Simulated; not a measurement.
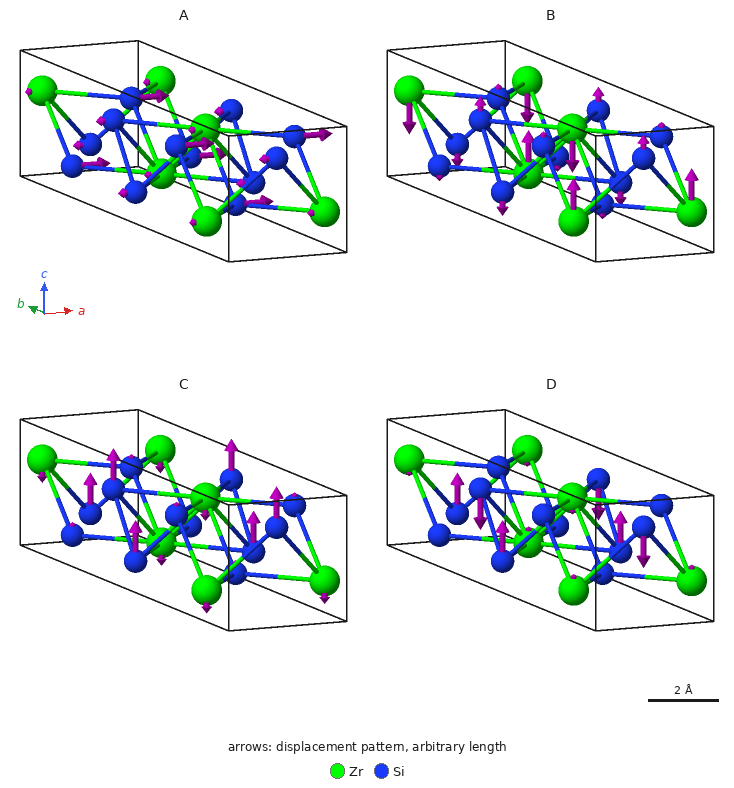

Four optical modes of solid ZrSi$_{2}$ at the zone centre, in no order. Displacements are drawn as purple arrows; their common scale and sign are arbitrary. Style: ball-and-stick. Shown: the conventional cell (2 times the calculation's cell), slightly off an axis. Lengths and directions refer to the drawn axes.

All numbers below come from DFT PBE, scalar-relativistic, plane waves, PAW. (plane-wave cutoff 420 eV; k-point mesh 10 × 10 × 10; occupations fermi dirac; smearing width 0.15 eV; no spin polarisation)

The frequencies depend somewhat on the k-mesh and the smearing.

**Order them from the lowest to the highest frequency (imaginary ones first).**

B (151 cm⁻¹), A (182 cm⁻¹), C (325 cm⁻¹), D (432 cm⁻¹). B, B₃g: All motion is along c; atoms of one kind move against one another, with no net shift of any sublattice; the kinetic energy is shared as Zr 93 %, Si 7 %. A, B₃u: All motion is along a; the kinetic energy is shared as Si 88 %, Zr 12 %. C, B₁u: All motion is along c; the kinetic energy is shared as Si 72 %, Zr 28 %. D, B₃g: All motion is along c; atoms of one kind move against one another, with no net shift of any sublattice; it stretches short Si–Si bonds (2.42 Å); the kinetic energy is shared as Si 94 %, Zr 6 %. The crystal is metallic in this run.

Run time: the PBE phonon run behind this took 5.9 min of wall time on one thread of Intel Xeon 6975P-C (Granite Rapids), with a peak memory of 2 GiB. The command was `dft run input.yaml --threads 1 --pin off --max-ram 2560MiB --backend cpu --events-out ev --progress --plain --runs-dir out`. The host was shared, and the program was a development build.
